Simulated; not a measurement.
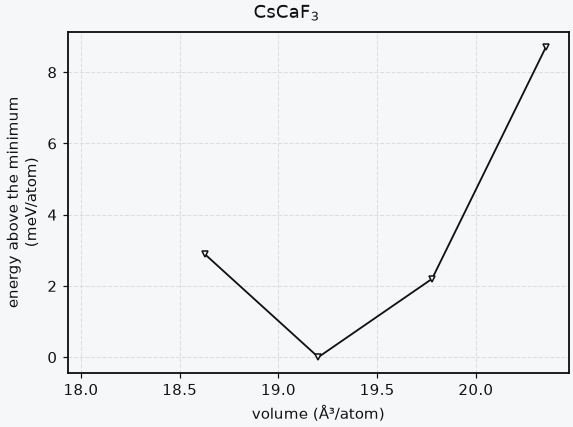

The plot gives the computed energy above the minimum against volume for CsCaF₃, space group Pm-3m (No. 221).

Cell as given: a = 4.579 Å, b = 4.579 Å, c = 4.579 Å, α = 90.00°, β = 90.00°, γ = 90.00°; 5 atoms.

How it was computed, with an electronic-structure code: third-order Birch-Murnaghan fit to density functional energies at scaled volumes of the given relaxed cell, shape and atoms relaxed at each volume (as far as symmetry leaves them free); energies count from the fitted minimum; plane waves with PAW datasets, Γ-centred k mesh. Level: PBE, no spin polarisation.

wave cutoff 420 eV; k mesh 6×6×6; occupations Gaussian; smearing width 0.02 eV.

The point at volume 18.050 Å³/atom is left out of the plot. What does the calculation give there?

```tsv
volume (Å³/atom)	energy above the minimum (meV/atom)
18.050	11.7
```

Timing: 5 of the runs behind this (inputs of 5 atoms) needed 2.2 to 11 s of wall time each (median 2.8 s), on one thread of Intel Xeon Platinum 8375C (Ice Lake), where recorded. Some hosts were shared, so the times are rough. The program was a development build.
